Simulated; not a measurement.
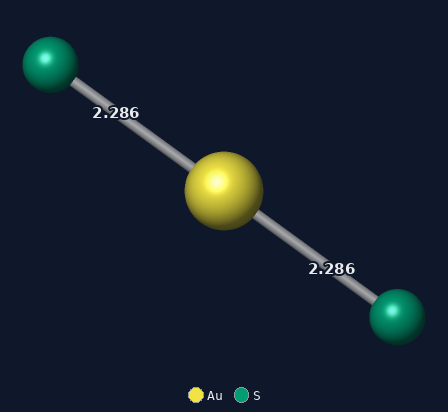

The surroundings of site Au1 (at 0.250, 0.250, 0.250) in Au2S (Pn-3m, No. 224), with bond lengths in Å.

The cell is taken from the end point of a relaxation with DFT r2SCAN, scalar-relativistic, plane waves, PAW.

```
CELL_PARAMETERS angstrom
5.27819 0.00000 0.00000
0.00000 5.27819 0.00000
0.00000 0.00000 5.27819
ATOMIC_POSITIONS crystal
S 0.00000 0.00000 0.00000
S 0.50000 0.50000 0.50000
Au 0.25000 0.25000 0.25000
Au 0.25000 0.75000 0.75000
Au 0.75000 0.75000 0.25000
Au 0.75000 0.25000 0.75000
```

Bond valence s = exp((R0 − d)/b), R0 fitted to published crystal structures with b = 0.37 Å; R0 in Å: Au+–S 2.042.

Q: Calculate the bond-valence sum of Au1 from the bonds drawn.

A: 2 × 0.517 = 1.03 v.u., against a formal valence of 1: a close match.

Q: And over the whole structure?

A:
| site | x, y, z | formal valence | bond-valence sum | difference |
| --- | --- | --- | --- | --- |
| S1 | 0.000, 0.000, 0.000 | −2 | 2.09 | 0.09 |
| Au1 | 0.250, 0.250, 0.250 | +1 | 1.05 | 0.05 |

These sums include all anions within 5 Å. The global instability index (root mean square of the differences over all atoms) is 0.07 v.u.: little strain.

A run of the r2SCAN cell relaxation behind this (6 atoms in its input) took 64 s on one thread of Intel Xeon at 2.7 GHz, with a peak memory of 0.75 GiB. Command: `dft run input.yaml --threads 1 --pin off --max-ram 2560MiB --backend cpu --events-out ev --progress --plain --runs-dir out`. The host was shared with other jobs. The program was a development build.
